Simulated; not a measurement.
# Geometry relaxation of Cu12N (part 1 of 2)

The run: geometry relaxation of Cu12N (slab, 13 atoms in the cell). Method and program: DFT PBE, scalar-relativistic, plane waves, PAW, PAW set soft_1, no spin polarisation.

The structure derives from an entry of the Crystallography Open Database. The input holds or restrains some coordinates.

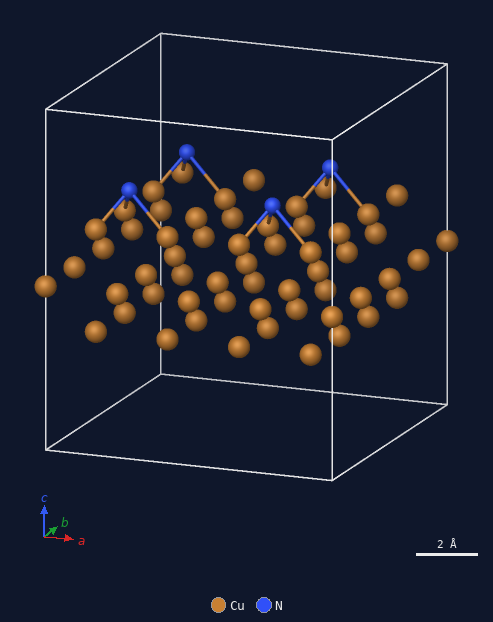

The starting structure (ball-and-stick view of the 2 × 2 repeat of the cell, with the vacuum cut short, seen slightly off an axis). An atom can appear more than once, as a periodic image.

## The input
```yaml
crystal:
  lattice:
    - [5.1319544695, 0.0, 0.0]
    - [0.0, 5.1319544695, 0.0]
    - [0.0, 0.0, 19.0279314499]
  atoms:
    - { symbol: Cu, position: [0.25, 0.25, 0.2102172803] }
    - { symbol: Cu, position: [0.25, 0.75, 0.2102172803] }
    - { symbol: Cu, position: [0.75, 0.25, 0.2102172803] }
    - { symbol: Cu, position: [0.75, 0.75, 0.2102172803] }
    - { symbol: Cu, position: [0.0, 0.0, 0.3029241295] }
    - { symbol: Cu, position: [0.0, 0.5, 0.3029241295] }
    - { symbol: Cu, position: [0.5, 0.0, 0.3029241295] }
    - { symbol: Cu, position: [0.5, 0.5, 0.3029241295] }
    - { symbol: Cu, position: [0.25, 0.25, 0.395625319] }
    - { symbol: Cu, position: [0.25, 0.75, 0.395625319] }
    - { symbol: Cu, position: [0.75, 0.25, 0.395625319] }
    - { symbol: Cu, position: [0.75, 0.75, 0.395625319] }
    - { symbol: "N", position: [0.4166666667, 0.4166666667, 0.459826375] }
basis:
  ecutwfc: 420
kpoints:
  mp_grid: { grid: [5, 5, 1] }
hamiltonian:
  xc: pbe
  pseudopotentials: { kind: paw, paw: { folder: soft_1 } }
scf:
  occupations: { method: gaussian, width: 0.1 }
output:
  forces: true
  eigenvalues: true
relax:
  adjacent_minimum: "off"
  f_tol: 0.025
  max_steps: 16
  constraints:
    - { sites: [0, 1, 2, 3, 4, 5, 6, 7, 8, 9, 10, 11] }
    - { sites: [12], fix: xy }
efield:
  axis: 3
  dipole_correction: true
  ramp_width: 0.04
```

Hardware: 4 threads of Intel Xeon @ 2.50GHz (Skylake/Cascade Lake), 32 GiB of memory available, shared host.

Launch command:
```bash
dft run input.yaml --threads 4 --pin off --max-ram 12288MiB --backend cpu --events-out ev --progress --plain --runs-dir out
```

## Log
```
Engine: dft, x86_64-unknown-linux-gnu
Pseudopotentials: kind: paw
Pseudopotential: Cu, paw, valence charge 19, recommended cutoff 420 eV (normal), [file]
Pseudopotential: N, paw, valence charge 5, recommended cutoff 420 eV (normal), [file]
Functional definition: PBE
  parameter kappa = 0.804
  parameter beta = 0.06672455060314922
  exchange = pbe_x(kappa = kappa, mu = beta*pi^2/3)
  correlation = pbe_c(beta = beta)
Crystal: 13 atoms, lattice volume = 501.138 Å³
Basis set: ecut = 420 eV, 9751 PW (Γ), exchange–correlation on 72×72×256 points (8 copies of the dense FFT grid, shifted against one another)
Bands: 140, of which v1, the nominal top of the filled ones, is band 117 counted from 1 (116 counted from 0)
Symmetry: 2 space group operations
Space group: Cm (ITA 8), of the structure as read, at distance tolerance 7.9e-5 Å
k-points: 9 of 25 (time reversal used)
Non-local potential: Cu, projectors of the file, l = 0: 3, l = 1: 2, l = 2: 3, l = 3: 1
Non-local potential: N, projectors of the file, l = 0: 2, l = 1: 2, l = 2: 1
PAW form: soft (Blöchl's): semilocal exchange-correlation on the pseudo side does not see the compensation charge
PAW one-centre angular grid: Cu, 590 points (default); XC on 64 Gauss nodes
PAW one-centre angular grid: N, 110 points (default); XC on 64 Gauss nodes
Initial density: superposition of atomic densities (neutral atoms: chi_scale 0, normalization atom)
Initial wavefunctions: pseudopotential atomic-orbital guess
Functional: x = pbe(κ = 0.804, μ = 0.2195149727645171), c = pbe(β = 0.06672455060314922)
SCF iter   1: F=—  HF=-79892.492998 eV  |F-HF|=—  |Δ(HF+E_count)|=         —  Δρ=1.51e-1  dr2=8.70e1  ethr=3.10e-3  p=-0.000 e·Å  D=-2.41e-5 V/Å  ΔV_dip=0.00 eV  dr2_dipole=2.33e0  V_vac-E_F(+/−)=4.54/4.54 eV  ⟨swp⟩=9.9  Hψ=5936  notcnv=0  defer=29
efield: sawtooth ramp at fractional position 0.8150 (placed from the atoms, in the widest stretch of the axis that holds none; the zero of the levels goes with the place), width 0.0400; the density the first Hamiltonian is built on has a dipole p = -0.000 e·Å; the dipole correction subtracts the counter field D = -2.41e-5 V/Å, which shifts the + side's vacuum level by +0.00 eV against the − side's; the planar-averaged density in the ramp window peaks in size at 5.0e-5 e/Å³
preconditioner: auto → LDOS  [metal: Δε(μ)=0.032 eV  Ē_g=7.078 eV  σ=0.100 eV  W_gap=0.18  n_scr=110 (ndim 8)  ℏωp=19.4 eV  f_vac=0.636  D(μ)=7.24/eV (n_scr^D=36)  β→1.0]
SCF iter   2: F=—  HF=-79934.122681 eV  |F-HF|=—  |Δ(HF+E_count)|=    4.16e1  Δρ=2.41e-1  dr2=1.80e2  ethr=3.10e-3  p=-0.127 e·Å  D=-4.58e-2 V/Å  ΔV_dip=0.87 eV  dr2_dipole=1.49e0  V_vac-E_F(+/−)=4.22/3.35 eV  ⟨swp⟩=4.0  Hψ=3849  notcnv=0  defer=142  recentre
SCF iter   3: F=—  HF=-79880.514848 eV  |F-HF|=—  |Δ(HF+E_count)|=    5.36e1  Δρ=4.96e-2  dr2=9.52e0  ethr=3.10e-3  p=-0.139 e·Å  D=-5.01e-2 V/Å  ΔV_dip=0.95 eV  dr2_dipole=3.94e-1  V_vac-E_F(+/−)=5.68/4.73 eV  ⟨swp⟩=4.0  Hψ=3312  notcnv=0  defer=151
SCF iter   4: F=—  HF=-79879.290072 eV  |F-HF|=—  |Δ(HF+E_count)|=    1.22e0  Δρ=2.26e-2  dr2=1.73e0  ethr=3.10e-3  p=-0.170 e·Å  D=-6.15e-2 V/Å  ΔV_dip=1.17 eV  dr2_dipole=6.71e-2  V_vac-E_F(+/−)=5.70/4.53 eV  ⟨swp⟩=2.1  Hψ=2458  notcnv=0  defer=147
SCF iter   5: F=—  HF=-79879.063200 eV  |F-HF|=—  |Δ(HF+E_count)|=   2.27e-1  Δρ=5.79e-3  dr2=1.89e-1  ethr=7.41e-4  p=-0.182 e·Å  D=-6.56e-2 V/Å  ΔV_dip=1.25 eV  dr2_dipole=1.87e-2  V_vac-E_F(+/−)=5.82/4.58 eV  ⟨swp⟩=2.0  Hψ=2075  notcnv=0  defer=147
SCF iter   6: F=—  HF=-79879.085931 eV  |F-HF|=—  |Δ(HF+E_count)|=   2.27e-2  Δρ=4.27e-3  dr2=7.06e-2  ethr=8.12e-5  p=-0.178 e·Å  D=-6.43e-2 V/Å  ΔV_dip=1.22 eV  dr2_dipole=3.40e-4  V_vac-E_F(+/−)=5.78/4.55 eV  ⟨swp⟩=2.0  Hψ=1777  notcnv=0  defer=147
SCF iter   7: F=—  HF=-79879.088473 eV  |F-HF|=—  |Δ(HF+E_count)|=   2.54e-3  Δρ=2.43e-3  dr2=2.13e-2  ethr=3.03e-5  p=-0.186 e·Å  D=-6.72e-2 V/Å  ΔV_dip=1.28 eV  dr2_dipole=2.03e-4  V_vac-E_F(+/−)=5.81/4.53 eV  ⟨swp⟩=2.0  Hψ=1672  notcnv=0  defer=147
SCF iter   8: F=—  HF=-79879.086559 eV  |F-HF|=—  |Δ(HF+E_count)|=   1.91e-3  Δρ=6.82e-4  dr2=2.04e-3  ethr=9.13e-6  p=-0.188 e·Å  D=-6.78e-2 V/Å  ΔV_dip=1.29 eV  dr2_dipole=1.58e-5  V_vac-E_F(+/−)=5.82/4.53 eV  ⟨swp⟩=2.0  Hψ=1681  notcnv=0  defer=147
SCF iter   9: F=—  HF=-79879.087517 eV  |F-HF|=—  |Δ(HF+E_count)|=   9.58e-4  Δρ=3.90e-4  dr2=6.69e-4  ethr=8.78e-7  p=-0.190 e·Å  D=-6.85e-2 V/Å  ΔV_dip=1.30 eV  dr2_dipole=5.87e-6  V_vac-E_F(+/−)=5.82/4.52 eV  ⟨swp⟩=2.0  Hψ=1806  notcnv=0  defer=147
SCF iter  10: F=—  HF=-79879.087706 eV  |F-HF|=—  |Δ(HF+E_count)|=   1.89e-4  Δρ=1.76e-4  dr2=1.45e-4  ethr=2.87e-7  p=-0.190 e·Å  D=-6.87e-2 V/Å  ΔV_dip=1.31 eV  dr2_dipole=6.84e-7  V_vac-E_F(+/−)=5.83/4.52 eV  ⟨swp⟩=2.0  Hψ=1679  notcnv=0  defer=147
SCF iter  11: F=—  HF=-79879.087851 eV  |F-HF|=—  |Δ(HF+E_count)|=   1.45e-4  Δρ=6.64e-5  dr2=1.74e-5  ethr=6.20e-8  p=-0.191 e·Å  D=-6.89e-2 V/Å  ΔV_dip=1.31 eV  dr2_dipole=1.56e-6  V_vac-E_F(+/−)=5.83/4.52 eV  ⟨swp⟩=2.0  Hψ=1695  notcnv=0  defer=147
SCF iter  12: F=-79879.087884 eV  HF=-79879.087876 eV  |F-HF|=7.67e-6  |Δ(HF+E_count)|=   2.47e-5  Δρ=3.01e-5  dr2=4.34e-6  ethr=6.71e-9  p=-0.191 e·Å  D=-6.90e-2 V/Å  ΔV_dip=1.31 eV  dr2_dipole=6.36e-7  V_vac-E_F(+/−)=5.83/4.51 eV  ⟨swp⟩=18.9  Hψ=6800  notcnv=0
WARN: efield: at this solve's end the planar-averaged density reaches 4.99e-5 e/Å³ inside the ramp window [0.7625, 0.9076] (bound 1e-5 e/Å³), and -4.78e-5 e/Å³ on another of its planes; by the running means of the window's planes the mean density over a ramp is at most 1.04e-5 e/Å³, which is held to the bound (the quickstart, § The vacuum guard, A window that rings); the window's nearer edge stands 5.76 Å from this solve's nearest atom along the axis. Its work functions, free energy, forces, stress, dipole, levels and responses can be off, and this figure does not tell by how much. A short vacuum, a low `basis.ecutwfc` or `basis.ecutrho_ratio` and negative occupations (`scf.occupations.method`) can put density there. See the manual's quickstart, § The vacuum guard
SCF 1 converged in 12 iterations: F = -79879.087884 eV  dr2 = 4.34e-6
  greatest PAW one-centre occupation: 1.000 electrons in one spin orbital (limit 2), on the Cu atom at site 11 (counted from 0), in its partial waves of l = 0
relax step   1: F+E_penalty+E_count = -79879.08788352 eV  Δ(F+E_penalty+E_count) = +0.000e0 eV  max|allowed force component| = 9.335e-1 eV/Å  Δτ_max = 0.0000 Å  (12 SCF iters, dr2 threshold 1.56e-5 eV, accepted)
Initial density: handed on by an earlier stage of this run
Initial wavefunctions: those handed on with the density
iter 1 solved again at ethr=3.21e-6 eV; its pass at ethr=3.10e-3 eV (dr2=7.48e-3 eV) is discarded
SCF iter   1: F=—  HF=-79879.109126 eV  |F-HF|=—  |Δ(HF+E_count)|=         —  Δρ=1.47e-3  dr2=7.36e-3  ethr=3.21e-6  p=-0.191 e·Å  D=-6.90e-2 V/Å  ΔV_dip=1.31 eV  dr2_dipole=1.73e-8  V_vac-E_F(+/−)=5.82/4.51 eV  ⟨swp⟩=2.0  Hψ=3628  notcnv=0  defer=131
efield: sawtooth ramp at fractional position 0.8150 (handed on by an earlier solve), width 0.0400; the density the first Hamiltonian is built on has a dipole p = -0.191 e·Å; the dipole correction subtracts the counter field D = -6.90e-2 V/Å, which shifts the + side's vacuum level by +1.31 eV against the − side's; the planar-averaged density in the ramp window peaks in size at 5.0e-5 e/Å³
preconditioner: auto → LDOS  [metal: Δε(μ)=0.066 eV  Ē_g=7.908 eV  σ=0.100 eV  W_gap=0.34  n_scr=110 (ndim 8)  ℏωp=19.4 eV  f_vac=0.640  D(μ)=6.52/eV (n_scr^D=28)  β→1.0]
SCF iter   2: F=—  HF=-79879.107763 eV  |F-HF|=—  |Δ(HF+E_count)|=   1.36e-3  Δρ=5.63e-4  dr2=1.22e-3  ethr=3.16e-6  p=-0.186 e·Å  D=-6.71e-2 V/Å  ΔV_dip=1.28 eV  dr2_dipole=8.61e-5  V_vac-E_F(+/−)=5.78/4.51 eV  ⟨swp⟩=2.7  Hψ=1807  notcnv=0  defer=131
SCF iter   3: F=—  HF=-79879.107999 eV  |F-HF|=—  |Δ(HF+E_count)|=   2.36e-4  Δρ=3.57e-4  dr2=4.69e-4  ethr=5.26e-7  p=-0.186 e·Å  D=-6.72e-2 V/Å  ΔV_dip=1.28 eV  dr2_dipole=4.73e-6  V_vac-E_F(+/−)=5.79/4.51 eV  ⟨swp⟩=2.4  Hψ=1741  notcnv=0  defer=131
SCF iter   4: F=—  HF=-79879.108005 eV  |F-HF|=—  |Δ(HF+E_count)|=   5.64e-6  Δρ=2.50e-4  dr2=1.90e-4  ethr=2.01e-7  p=-0.186 e·Å  D=-6.70e-2 V/Å  ΔV_dip=1.27 eV  dr2_dipole=1.95e-9  V_vac-E_F(+/−)=5.78/4.51 eV  ⟨swp⟩=2.0  Hψ=2070  notcnv=0  defer=131
SCF iter   5: F=-79879.108012 eV  HF=-79879.108003 eV  |F-HF|=8.35e-6  |Δ(HF+E_count)|=   1.36e-6  Δρ=6.77e-5  dr2=1.81e-5  ethr=2.34e-8  p=-0.185 e·Å  D=-6.69e-2 V/Å  ΔV_dip=1.27 eV  dr2_dipole=2.00e-7  V_vac-E_F(+/−)=5.78/4.51 eV  ⟨swp⟩=11.4  Hψ=6146  notcnv=0
WARN: efield: at this solve's end the planar-averaged density reaches 5.01e-5 e/Å³ inside the ramp window [0.7625, 0.9076] (bound 1e-5 e/Å³), and -4.80e-5 e/Å³ on another of its planes; by the running means of the window's planes the mean density over a ramp is at most 1.05e-5 e/Å³, which is held to the bound (the quickstart, § The vacuum guard, A window that rings); the window's nearer edge stands 5.76 Å from this solve's nearest atom along the axis. Its work functions, free energy, forces, stress, dipole, levels and responses can be off, and this figure does not tell by how much. A short vacuum, a low `basis.ecutwfc` or `basis.ecutrho_ratio` and negative occupations (`scf.occupations.method`) can put density there. See the manual's quickstart, § The vacuum guard
SCF 2 converged in 5 iterations: F = -79879.108012 eV  dr2 = 1.81e-5
relax step   2: F+E_penalty+E_count = -79879.10801167 eV  Δ(F+E_penalty+E_count) = -2.013e-2 eV  max|allowed force component| = 5.669e-1 eV/Å  Δτ_max = 0.0268 Å  (5 SCF iters, dr2 threshold 5.45e-5 eV, accepted)
SCF iter   1: F=—  HF=-79879.121792 eV  |F-HF|=—  |Δ(HF+E_count)|=         —  Δρ=2.22e-3  dr2=1.69e-2  ethr=7.18e-5  p=-0.185 e·Å  D=-6.69e-2 V/Å  ΔV_dip=1.27 eV  dr2_dipole=3.89e-5  V_vac-E_F(+/−)=5.78/4.51 eV  ⟨swp⟩=2.1  Hψ=2209  notcnv=0  defer=143
efield: sawtooth ramp at fractional position 0.8150 (handed on by an earlier solve), width 0.0400; the density the first Hamiltonian is built on has a dipole p = -0.185 e·Å; the dipole correction subtracts the counter field D = -6.69e-2 V/Å, which shifts the + side's vacuum level by +1.27 eV against the − side's; the planar-averaged density in the ramp window peaks in size at 5.1e-5 e/Å³
preconditioner: auto → LDOS  [metal: Δε(μ)=0.059 eV  Ē_g=7.920 eV  σ=0.100 eV  W_gap=0.31  n_scr=110 (ndim 8)  ℏωp=19.4 eV  f_vac=0.641  D(μ)=6.44/eV (n_scr^D=28)  β→1.0]
SCF iter   2: F=—  HF=-79879.118322 eV  |F-HF|=—  |Δ(HF+E_count)|=   3.47e-3  Δρ=8.49e-4  dr2=2.68e-3  ethr=7.24e-6  p=-0.177 e·Å  D=-6.38e-2 V/Å  ΔV_dip=1.21 eV  dr2_dipole=1.71e-4  V_vac-E_F(+/−)=5.72/4.50 eV  ⟨swp⟩=2.4  Hψ=2081  notcnv=0  defer=143
SCF iter   3: F=—  HF=-79879.118769 eV  |F-HF|=—  |Δ(HF+E_count)|=   4.48e-4  Δρ=5.08e-4  dr2=9.41e-4  ethr=1.15e-6  p=-0.177 e·Å  D=-6.39e-2 V/Å  ΔV_dip=1.22 eV  dr2_dipole=7.81e-6  V_vac-E_F(+/−)=5.72/4.51 eV  ⟨swp⟩=3.0  Hψ=1877  notcnv=0  defer=143
SCF iter   4: F=—  HF=-79879.118900 eV  |F-HF|=—  |Δ(HF+E_count)|=   1.31e-4  Δρ=5.41e-4  dr2=8.54e-4  ethr=4.04e-7  p=-0.176 e·Å  D=-6.36e-2 V/Å  ΔV_dip=1.21 eV  dr2_dipole=9.36e-7  V_vac-E_F(+/−)=5.72/4.51 eV  ⟨swp⟩=2.3  Hψ=1966  notcnv=0  defer=143
SCF iter   5: F=—  HF=-79879.118789 eV  |F-HF|=—  |Δ(HF+E_count)|=   1.11e-4  Δρ=1.51e-4  dr2=8.47e-5  ethr=3.66e-7  p=-0.176 e·Å  D=-6.35e-2 V/Å  ΔV_dip=1.21 eV  dr2_dipole=8.97e-7  V_vac-E_F(+/−)=5.71/4.51 eV  ⟨swp⟩=2.0  Hψ=1626  notcnv=0  defer=143
SCF iter   6: F=—  HF=-79879.118808 eV  |F-HF|=—  |Δ(HF+E_count)|=   1.88e-5  Δρ=7.72e-5  dr2=2.12e-5  ethr=3.63e-8  p=-0.176 e·Å  D=-6.34e-2 V/Å  ΔV_dip=1.21 eV  dr2_dipole=2.17e-7  V_vac-E_F(+/−)=5.71/4.51 eV  ⟨swp⟩=2.0  Hψ=1820  notcnv=0  defer=143
SCF iter   7: F=-79879.118820 eV  HF=-79879.118819 eV  |F-HF|=1.23e-6  |Δ(HF+E_count)|=   1.13e-5  Δρ=2.80e-5  dr2=3.17e-6  ethr=8.62e-9  p=-0.175 e·Å  D=-6.34e-2 V/Å  ΔV_dip=1.21 eV  dr2_dipole=7.39e-8  V_vac-E_F(+/−)=5.71/4.51 eV  ⟨swp⟩=13.1  Hψ=5861  notcnv=0
WARN: efield: at this solve's end the planar-averaged density reaches 5.06e-5 e/Å³ inside the ramp window [0.7625, 0.9076] (bound 1e-5 e/Å³), and -4.84e-5 e/Å³ on another of its planes; by the running means of the window's planes the mean density over a ramp is at most 1.06e-5 e/Å³, which is held to the bound (the quickstart, § The vacuum guard, A window that rings); the window's nearer edge stands 5.76 Å from this solve's nearest atom along the axis. Its work functions, free energy, forces, stress, dipole, levels and responses can be off, and this figure does not tell by how much. A short vacuum, a low `basis.ecutwfc` or `basis.ecutrho_ratio` and negative occupations (`scf.occupations.method`) can put density there. See the manual's quickstart, § The vacuum guard
SCF 3 converged in 7 iterations: F = -79879.118820 eV  dr2 = 3.17e-6
relax step   3: F+E_penalty+E_count = -79879.11882016 eV  Δ(F+E_penalty+E_count) = -1.081e-2 eV  max|allowed force component| = 3.956e-2 eV/Å  Δτ_max = 0.0404 Å  (7 SCF iters, dr2 threshold 2.01e-5 eV, accepted)
SCF iter   1: F=—  HF=-79879.118880 eV  |F-HF|=—  |Δ(HF+E_count)|=         —  Δρ=1.35e-4  dr2=5.40e-5  ethr=2.88e-7  p=-0.175 e·Å  D=-6.34e-2 V/Å  ΔV_dip=1.21 eV  dr2_dipole=6.14e-7  V_vac-E_F(+/−)=5.71/4.51 eV  ⟨swp⟩=2.1  Hψ=2143  notcnv=0
efield: sawtooth ramp at fractional position 0.8150 (handed on by an earlier solve), width 0.0400; the density the first Hamiltonian is built on has a dipole p = -0.175 e·Å; the dipole correction subtracts the counter field D = -6.34e-2 V/Å, which shifts the + side's vacuum level by +1.21 eV against the − side's; the planar-averaged density in the ramp window peaks in size at 5.1e-5 e/Å³
preconditioner: auto → LDOS  [metal: Δε(μ)=0.059 eV  Ē_g=7.914 eV  σ=0.100 eV  W_gap=0.31  n_scr=110 (ndim 8)  ℏωp=19.4 eV  f_vac=0.641  D(μ)=6.44/eV (n_scr^D=28)  β→1.0]
SCF iter   2: F=—  HF=-79879.118866 eV  |F-HF|=—  |Δ(HF+E_count)|=   1.39e-5  Δρ=8.43e-5  dr2=2.33e-5  ethr=2.32e-8  p=-0.176 e·Å  D=-6.35e-2 V/Å  ΔV_dip=1.21 eV  dr2_dipole=1.02e-6  V_vac-E_F(+/−)=5.72/4.51 eV  ⟨swp⟩=2.9  Hψ=2081  notcnv=0  defer=19
SCF iter   3: F=—  HF=-79879.118875 eV  |F-HF|=—  |Δ(HF+E_count)|=   9.61e-6  Δρ=8.14e-5  dr2=1.95e-5  ethr=9.98e-9  p=-0.176 e·Å  D=-6.35e-2 V/Å  ΔV_dip=1.21 eV  dr2_dipole=1.06e-7  V_vac-E_F(+/−)=5.72/4.51 eV  ⟨swp⟩=2.0  Hψ=2068  notcnv=0  defer=19
SCF iter   4: F=—  HF=-79879.118873 eV  |F-HF|=—  |Δ(HF+E_count)|=   2.18e-6  Δρ=2.07e-5  dr2=1.55e-6  ethr=8.39e-9  p=-0.176 e·Å  D=-6.35e-2 V/Å  ΔV_dip=1.21 eV  dr2_dipole=2.28e-8  V_vac-E_F(+/−)=5.72/4.51 eV  ⟨swp⟩=2.0  Hψ=1653  notcnv=0  defer=19
SCF iter   5: F=—  HF=-79879.118874 eV  |F-HF|=—  |Δ(HF+E_count)|=   9.62e-7  Δρ=1.51e-5  dr2=6.69e-7  ethr=6.63e-10  p=-0.176 e·Å  D=-6.36e-2 V/Å  ΔV_dip=1.21 eV  dr2_dipole=2.44e-9  V_vac-E_F(+/−)=5.72/4.51 eV  ⟨swp⟩=2.2  Hψ=2073  notcnv=0  defer=19
SCF iter   6: F=-79879.118875 eV  HF=-79879.118874 eV  |F-HF|=6.28e-7  |Δ(HF+E_count)|=   1.91e-7  Δρ=3.28e-6  dr2=3.51e-8  ethr=4.29e-11  p=-0.176 e·Å  D=-6.36e-2 V/Å  ΔV_dip=1.21 eV  dr2_dipole=4.55e-11  V_vac-E_F(+/−)=5.72/4.51 eV  ⟨swp⟩=8.6  Hψ=5850  notcnv=0
WARN: efield: at this solve's end the planar-averaged density reaches 5.05e-5 e/Å³ inside the ramp window [0.7625, 0.9076] (bound 1e-5 e/Å³), and -4.84e-5 e/Å³ on another of its planes; by the running means of the window's planes the mean density over a ramp is at most 1.06e-5 e/Å³, which is held to the bound (the quickstart, § The vacuum guard, A window that rings); the window's nearer edge stands 5.76 Å from this solve's nearest atom along the axis. Its work functions, free energy, forces, stress, dipole, levels and responses can be off, and this figure does not tell by how much. A short vacuum, a low `basis.ecutwfc` or `basis.ecutrho_ratio` and negative occupations (`scf.occupations.method`) can put density there. See the manual's quickstart, § The vacuum guard
SCF 4 converged in 6 iterations: F = -79879.118875 eV  dr2 = 3.51e-8
relax step   4: F+E_penalty+E_count = -79879.11887486 eV  Δ(F+E_penalty+E_count) = -5.471e-5 eV  max|allowed force component| = 5.620e-4 eV/Å  Δτ_max = 0.0025 Å  (6 SCF iters, accepted)
```

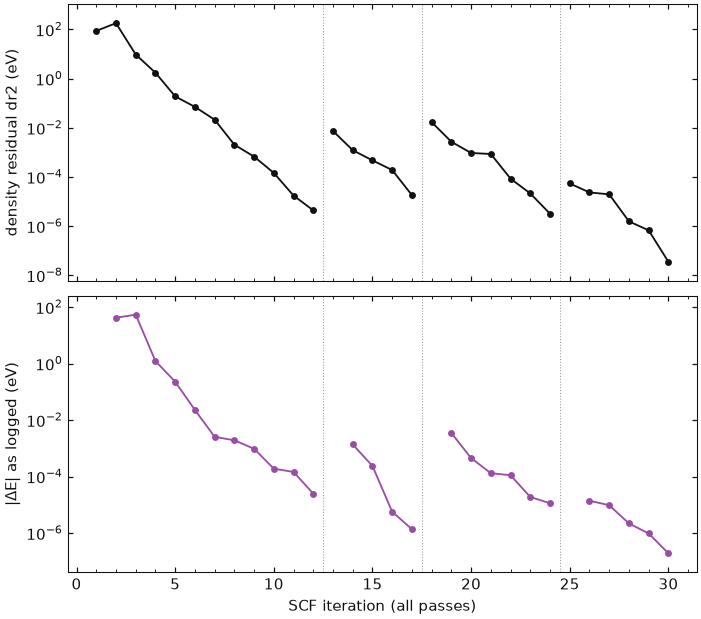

Convergence of the self-consistent field: density residual dr2 and size of the energy change against the SCF iteration. The dotted lines part the SCF passes of the relaxation: geometry steps, rejected trials and re-solves on a re-selected basis. The passes take 12, 5, 7 and 6 iterations.

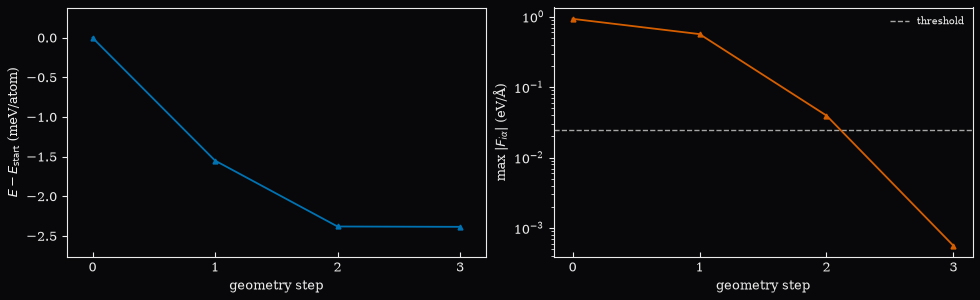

Progress of the restrained relaxation, step by step (the first geometry is step 0 here and step 1 in the log).

The PBE relaxation behind this (13 atoms in its input) took 61 s (wall time) on 4 threads of Intel Xeon Platinum 8259CL (Skylake/Cascade Lake). The machine was shared, so the time is rough. The program was a development build.
